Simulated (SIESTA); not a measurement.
# Energy of NiSi₂ along an even scaling of the cell

System: NiSi₂ (Fm-3m, 3 atoms in the cell).
Method: Kohn-Sham DFT of a periodic cell, PBE, PseudoDojo 0.4 standard, converted to PSML, spin-polarised (SIESTA 5.4.2).

The 7 runs differ only in the geometry, by an even scaling of the cell at fixed fractional positions. The structure derives from an entry of the Crystallography Open Database.

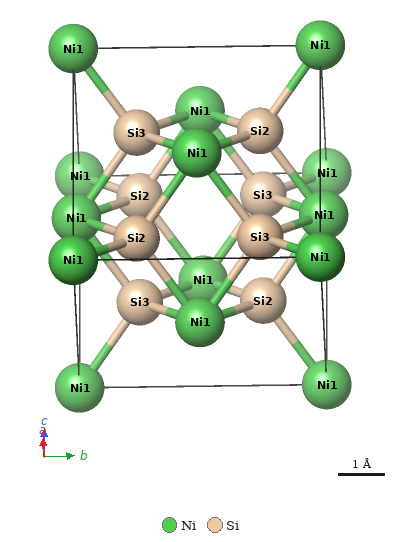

Figure 1. The structure of run 4 (ball-and-stick view of the cell 4 times as large as that of the calculation, set on its symmetry axes, seen at an oblique angle; atoms are numbered from 1 in the order of the input). An atom can appear more than once, as a periodic image.

## Input of run 4
```
SystemName                      Si2Ni
SystemLabel                     Si2Ni
NumberOfSpecies                 2
NumberOfAtoms                   3
%block ChemicalSpeciesLabel
  1  28 Ni
  2  14 Si
%endblock ChemicalSpeciesLabel

LatticeConstant                 1.0 Ang
%block LatticeVectors
     0.0000000000     2.7030000000     2.7030000000
     2.7030000000     0.0000000000     2.7030000000
     2.7030000000     2.7030000000     0.0000000000
%endblock LatticeVectors
AtomicCoordinatesFormat         Fractional
%block AtomicCoordinatesAndAtomicSpecies
     0.0000000000     0.0000000000     0.0000000000  1  Ni
     0.7500000000     0.7500000000     0.7500000000  2  Si
     0.2500000000     0.2500000000     0.2500000000  2  Si
%endblock AtomicCoordinatesAndAtomicSpecies

%block kgrid.MonkhorstPack
    9   0   0  0.0
    0   9   0  0.0
    0   0   9  0.0
%endblock kgrid.MonkhorstPack
XC.Functional                   GGA
XC.Authors                      PBE
PAO.BasisSize                   DZP
PAO.EnergyShift                 0.003 Ry
Mesh.Cutoff                     800 Ry
Spin                            polarized
%block DM.InitSpin
    1   1.000
    2   0.000
    3   0.000
%endblock DM.InitSpin
OccupationFunction              FD
ElectronicTemperature           0.05 eV
MaxSCFIterations                200
SCF.MustConverge                false
SCF.Mixer.Method                Pulay
SCF.Mixer.Weight                0.1
SCF.Mixer.History               10
SCF.DM.Tolerance                5.0e-05
SCF.H.Tolerance                 1.0e-03 eV
WriteForces                     true
Charge.Mulliken                 end
Charge.Hirshfeld                end
Charge.Voronoi                  end
SaveRho                         true
SaveElectrostaticPotential      true
%block PAO.Basis
  Ni 5
  n=3 0 2
    2.432 0.000
  n=4 0 2
    7.095 0.000
  n=3 1 2
    2.716 0.000
  n=4 1 1
    7.095
  n=3 2 2
    4.466 0.000
%endblock PAO.Basis
```

Command:
```bash
siesta < Si2Ni.fdf > Si2Ni.out 2>&1
```

Run 6 has the same physical settings and fractional positions; its lattice vectors (Å) are:
```
   0.000000    2.738570    2.738570
   2.738570    0.000000    2.738570
   2.738570    2.738570    0.000000
```

## Results, with one run withheld

```tsv
run	volume per atom (Å³)	free energy per atom, from the lowest run given (meV)	pressure (GPa)
1	12.376	49.17	15.23
2	12.639	27.69	10.94
3	12.902	12.84	7.19
4	13.166	3.80	3.90
5	13.429	0.00	0.77
6	13.692	?	?
7	13.956	6.58	−4.60
```

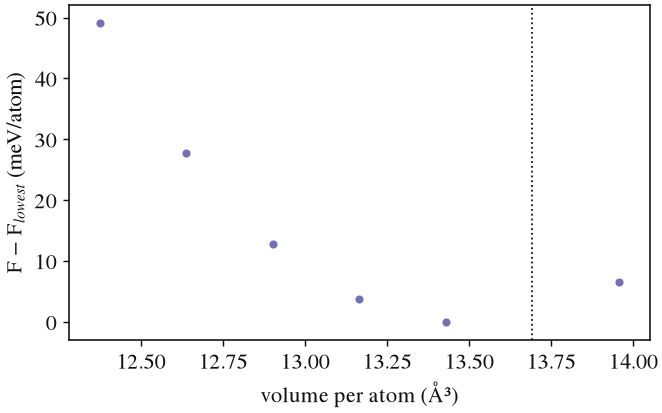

Figure 2. Free energy per atom of the runs given; the dotted line marks run 6.

Estimate the energy of run 6 from the others.

A cubic polynomial in V^(−2/3) (the Birch–Murnaghan form), fitted to the 6 runs given, misses them by at most 0.04 meV per atom. With x = V^(−2/3) − 0.18031 Å⁻², it reads F = 6.6959 + 3486.9 x + 4.4686e+05 x² + 2.0153e+05 x³ (meV per atom). At run 6 it gives 1.12 meV per atom, and the run itself gives 1.03. The slope of the fit gives a pressure −dF/dV of −2.02 GPa there, and the run prints −2.07 GPa. The fit has its minimum at 13.498 Å³ per atom, where V d²F/dV² gives 146 GPa: the bulk modulus at this level, since symmetry fixes the shape and the positions.

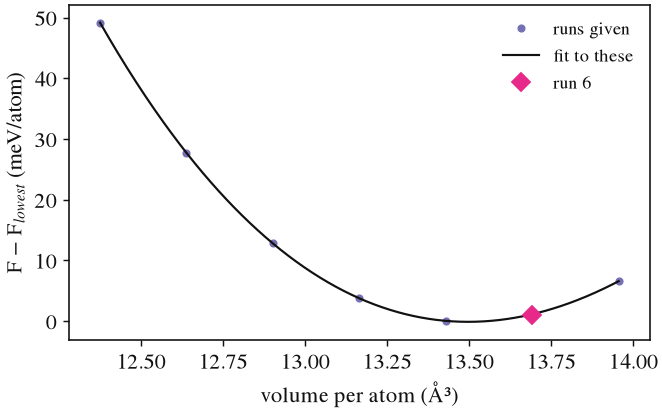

Figure 3. The fit and the withheld run.

## Some lines of the output (run 6)
```
[...]
outcell: Cell volume (Ang**3)        :     41.0773
stepf: Fermi-Dirac step function
siesta: Etot    =     -4789.439737
siesta: FreeEng =     -4789.445851
        iscf     Eharris(eV)        E_KS(eV)     FreeEng(eV)     dDmax    Ef(eV) dHmax(eV)
siesta: E_KS(eV) =            -4796.5104
siesta: E_KS - E_eggbox =     -4796.5104
siesta: Etot    =     -4796.510393
siesta: FreeEng =     -4796.516275
siesta:         Fermi =      -4.870574
siesta: Cell volume =         41.077260 Ang**3
    Orbital volume contribution        =           3.042051 eV
```

Notes: Points of doubt noted for this run: mulliken charges mean little with such far-reaching orbitals. With a small basis of atomic orbitals these values can differ much from converged plane-wave results.

Cost: 7 timed runs behind this (PBE single point; inputs of 3 atoms) needed 3.3 to 4.2 min of wall time each (median 4 min), on one thread of Arm Neoverse V1. The hosts were shared with other jobs, which can slow a run.
